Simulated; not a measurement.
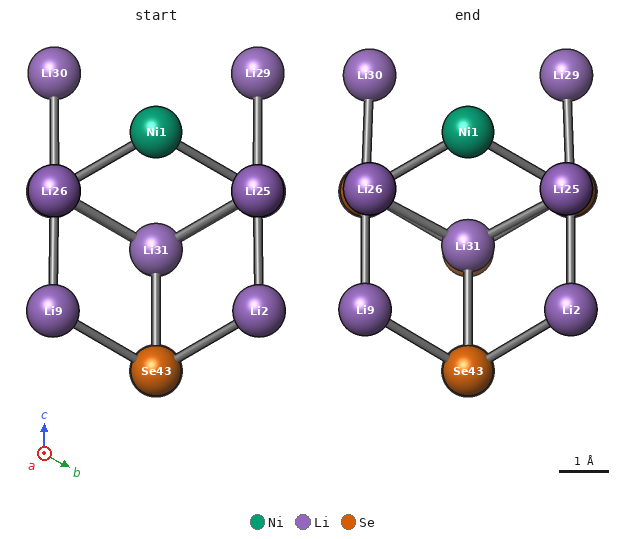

The structure of a defect cell of composition Li₃₁NiSe₁₆ (cell charge −1) before (left) and after (right) a relaxation, at one scale.

A ball-and-stick model of the atoms within 4.2 Å of the atom that moves most (axes of the cell of the calculation), seen along the a axis.

Case: Ni on a Li site (c), charge -1, atoms relaxed at the host's cell.

Computed with DFT PBE, scalar-relativistic, plane waves, PAW. Set-up: plane-wave cutoff 420 eV; k-point mesh 2 × 2 × 2; occupations gaussian; smearing width 0.01 eV; mesh shifted by (0.5, 0.5, 0.5); collinear spin; atoms relaxed in a fixed cell; force threshold 0.025 eV/Å; at most 45 steps.

Question: Summarise the run.

Answer: Over 2 geometry steps the energy falls by 0.105 eV per cell of the calculation. Largest force component: 0.25 eV/Å at the start, 0.011 eV/Å at the end. The largest moves, 0.099 Å, are those of Li atoms. By element the largest moves are Li 0.099 Å, Se 0.026 Å. Ni stays in place. The cell doesn't change. Among the contacts that change: Li–Se 2.625 → 2.683 Å, Li–Se 2.558 → 2.512 Å, Li–Se 2.612 → 2.576 Å, Ni–Se 2.553 → 2.579 Å. Bond angles that change, for instance: Se–Li–Se 109.2° → 114.0°, Se–Li–Se 107.9° → 104.4°. The program noted that the starting moments weren't kept. The run took 2.4 min on 4 threads of AMD EPYC 7B13 (Zen 3) (shared host), peak memory 3.9 GiB.

Limits of the set-up: the cell is charged, on a uniform background, and energies carry no finite-size correction.
